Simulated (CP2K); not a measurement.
# Energy of ZrN along an even scaling of the cell

System: ZrN (Fm-3m, 2 atoms in the cell).
Method: Kohn-Sham DFT of a periodic cell, LDA, GTH-PADE with UZH-TZVP basis, no spin polarisation (CP2K 2026.2).

The 6 runs differ only in the geometry, by an even scaling of the cell at fixed fractional positions. The structure derives from an entry of the Crystallography Open Database.

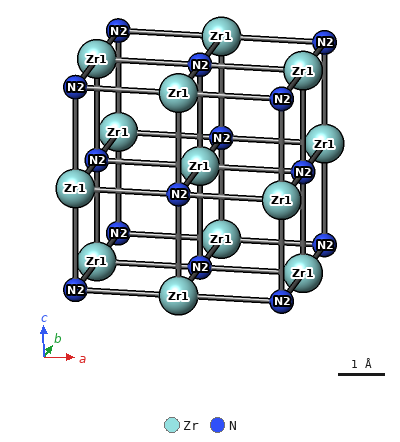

Figure 1. The structure of run 4 (ball-and-stick view of the cell 4 times as large as that of the calculation, set on its symmetry axes, seen slightly off an axis; atoms are numbered from 1 in the order of the input).

**Input of run 4**
```
&GLOBAL
  PROJECT zrn_eos
  RUN_TYPE ENERGY_FORCE
  PRINT_LEVEL LOW
&END GLOBAL
&FORCE_EVAL
  METHOD QS
  STRESS_TENSOR ANALYTICAL
  &DFT
    BASIS_SET_FILE_NAME BASIS_MOLOPT_UZH
    POTENTIAL_FILE_NAME GTH_POTENTIALS
    WFN_RESTART_FILE_NAME previous-RESTART.kp
    &MGRID
      CUTOFF 450
      REL_CUTOFF 60
      NGRIDS 4
    &END MGRID
    &QS
      METHOD GPW
      EPS_DEFAULT 1.0E-9
    &END QS
    &KPOINTS
      SCHEME MONKHORST-PACK 10 10 10
      GAMMA_CENTERED T
      SYMMETRY T
      SYMMETRY_BACKEND SPGLIB
    &END KPOINTS
    &SCF
      SCF_GUESS RESTART
      EPS_SCF 1.0E-6
      MAX_SCF 100
      ADDED_MOS 13
      CHOLESKY OFF
      EPS_EIGVAL 1.0E-7
      &DIAGONALIZATION ON
        ALGORITHM STANDARD
      &END DIAGONALIZATION
      &MIXING ON
        METHOD BROYDEN_MIXING
        ALPHA 0.4
        BETA 1.5
        NBUFFER 8
      &END MIXING
      &SMEAR ON
        METHOD FERMI_DIRAC
        ELECTRONIC_TEMPERATURE 580.23
      &END SMEAR
    &END SCF
    &XC
      &XC_FUNCTIONAL
        &LDA_X
        &END LDA_X
        &LDA_C_PW
        &END LDA_C_PW
      &END XC_FUNCTIONAL
    &END XC
    &PRINT
      &KPOINTS ON
      &END KPOINTS
      &MULLIKEN ON
      &END MULLIKEN
      &MO ON
        ENERGIES T
        OCCUPATION_NUMBERS T
        &EACH
          QS_SCF 0
        &END EACH
        ADD_LAST NUMERIC
      &END MO
    &END PRINT
  &END DFT
  &SUBSYS
    &CELL
      ABC 3.2742328226 3.2742328225 3.2742328226
      ALPHA_BETA_GAMMA 60.0000000001 60.0000000015 60.0000000008
      PERIODIC XYZ
    &END CELL
    &COORD
      SCALED
      Zr  0.5000000000 0.5000000000 0.5000000000
      N   0.0000000000 0.0000000000 0.0000000000
    &END COORD
    &KIND Zr
      BASIS_SET TZVP-MOLOPT-PBE-GTH-q12
      POTENTIAL GTH-PADE-q12
    &END KIND
    &KIND N
      BASIS_SET TZVP-MOLOPT-PBE-GTH-q5
      POTENTIAL GTH-PADE-q5
    &END KIND
    &PRINT
      &ATOMIC_COORDINATES ON
      &END ATOMIC_COORDINATES
      &CELL ON
      &END CELL
    &END PRINT
  &END SUBSYS
  &PRINT
    &FORCES ON
    &END FORCES
    &STRESS_TENSOR ON
    &END STRESS_TENSOR
  &END PRINT
&END FORCE_EVAL
```

Command:
```bash
OMP_NUM_THREADS=2 cp2k.psmp -i zrn_eos.inp -o zrn_eos.out
```

Run 5 has the same physical settings and fractional positions; its lattice vectors (Å) are:
```
   3.295495    0.000000    0.000000
   1.647747    2.853982    0.000000
   1.647747    0.951327    2.690760
```

**Results, with one run withheld**

| run | volume per atom (Å³) | free energy per atom, from the lowest run given (meV) | pressure (GPa) |
| --- | --- | --- | --- |
| 1 | 11.437 | 0.00 | 3.03 |
| 2 | 11.680 | 0.03 | −2.97 |
| 3 | 11.924 | 8.67 | −8.33 |
| 4 | 12.410 | 48.29 | −17.41 |
| 5 | 12.654 | ? | ? |
| 6 | 12.897 | 112.62 | −24.67 |

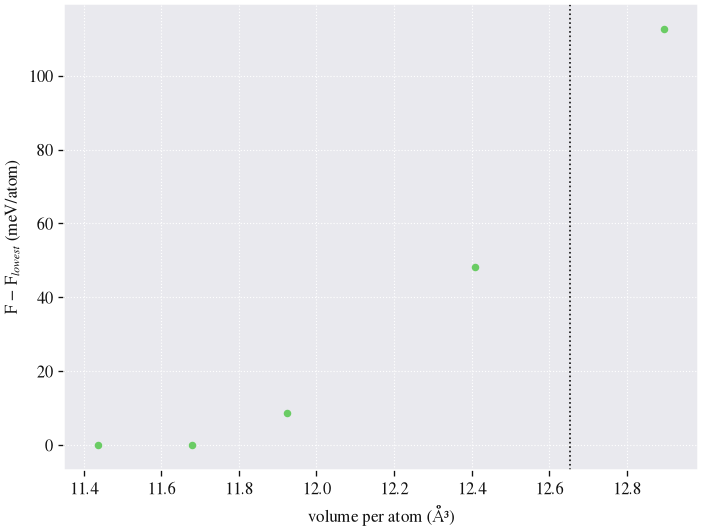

Figure 2. Free energy per atom of the runs given; the dotted line marks run 5.

What should run 5 give?

A cubic polynomial in V^(−2/3) (the Birch–Murnaghan form), fitted to the 5 runs given, misses them by at most 0.02 meV per atom. With x = V^(−2/3) − 0.19025 Å⁻², it reads F = 16.318 − 6471.5 x + 5.9631e+05 x² + 6.7588e+05 x³ (meV per atom). At run 5 it gives 77.77 meV per atom, and the run itself gives 77.71. The slope of the fit gives a pressure −dF/dV of −21.24 GPa there, and the run prints −21.24 GPa. The fit has its minimum at 11.557 Å³ per atom, where V d²F/dV² gives 286 GPa: the bulk modulus at this level, since symmetry fixes the shape and the positions.

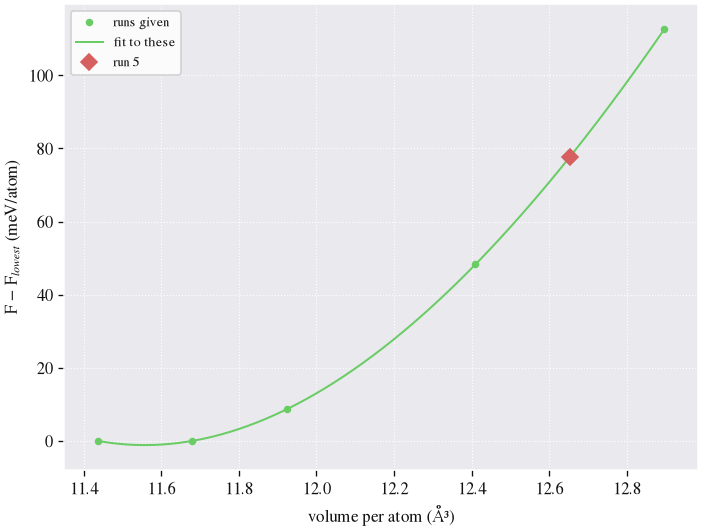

Figure 3. The fit and the withheld run.

**Some lines of the output (run 5)**
```
[...]
 CELL| Volume [angstrom^3]:                                            25.307360
 CELL_REF| Volume [angstrom^3]:                                        25.307360
                        Smear method:                                FERMI_DIRAC
  Step     Update method      Time    Convergence         Total energy    Change
  Fermi energy:                                                 0.49849537163771
  Total energy:                                               -57.29182091436599
  Total energy (extrapolated to T->0):                        -57.29170326949235
 MO| E(Fermi):            0.498495 a.u.         13.564749 eV
 MO| Band gap:            0.194142 a.u.          5.282870 eV
 MO| Band gap:            0.221899 a.u.          6.038176 eV
 MO| Band gap:            0.215712 a.u.          5.869809 eV
```

Notes: The cell holds an odd number of electrons but the run has no spin polarisation.

Time and hardware: 6 timed runs behind this (LDA single point; inputs of 2 atoms) took 63 s to 1.7 min of wall time each (median 89 s), on 2 threads of Arm Neoverse V2. The hosts were shared, so the times are rough.
